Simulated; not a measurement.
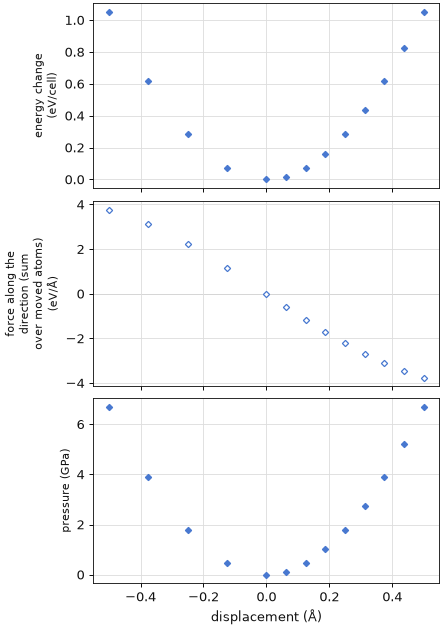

The figure shows the energy change, force along the direction (sum over moved atoms) and pressure against displacement for GaAs, space group F-43m (No. 216).

The given structure:
```yaml
crystal:
  lattice:
    - [0.00000, 2.83320, 2.83320]
    - [2.83320, 0.00000, 2.83320]
    - [2.83320, 2.83320, 0.00000]
  atoms:
    - { symbol: Ga, position: [0.00000, 0.00000, 0.00000] }
    - { symbol: As, position: [0.75000, 0.75000, 0.75000] }
```

Computed with an electronic-structure code: all atoms of one element of a crystal moved along a line, all else fixed, by plane-wave density functional theory with PAW datasets, free energies less that of the undisturbed cell, pressure positive in compression; scalar-relativistic. Level: r2SCAN, no spin polarisation.

wave cutoff 500 eV; k mesh 8×8×8; occupations Gaussian; smearing width 0.05 eV; k shift (0, 0, 0) (mesh steps); start relaxed; moved element Ga; direction (0, 0, 1) (Cartesian unit vector).

The points at displacement −0.375, −0.125, 0.25 and 0.5 follow from computed ones by symmetry.

**Does the undistorted structure sit at the bottom of the curve?**

Yes: the energy rises on both sides of the starting structure, which is therefore a minimum along this path.

**What does the force along the direction (sum over moved atoms) do across the range?**

It falls from 3.76 eV/Å at displacement −0.5000 Å to −3.76 eV/Å at 0.5000 Å, and changes sign near 0.00 Å.

**Read off the course of the pressure.**

It goes from 6.698 GPa at displacement −0.5000 Å to 6.698 GPa at 0.5000 Å, not monotonically, with a low of 0.002 GPa at 0.0000 Å.

**What does the calculation give for the harmonic force constant k (E = k x²/2 near the start)?**

9.34 eV/Å².

Caveats: gap closes along the scan on a mesh chosen for the insulator.

Run times: 9 of the runs behind this (r2SCAN single point; inputs of 2 atoms) needed 5.6 to 23 s of wall time each (median 16 s), on one thread of Arm Neoverse V1. Launch command: `dft run input.yaml --threads 1 --pin off --max-ram 2560MiB --backend cpu --events-out ev --progress --plain --runs-dir out`. The hosts were shared, and the program was a development build.
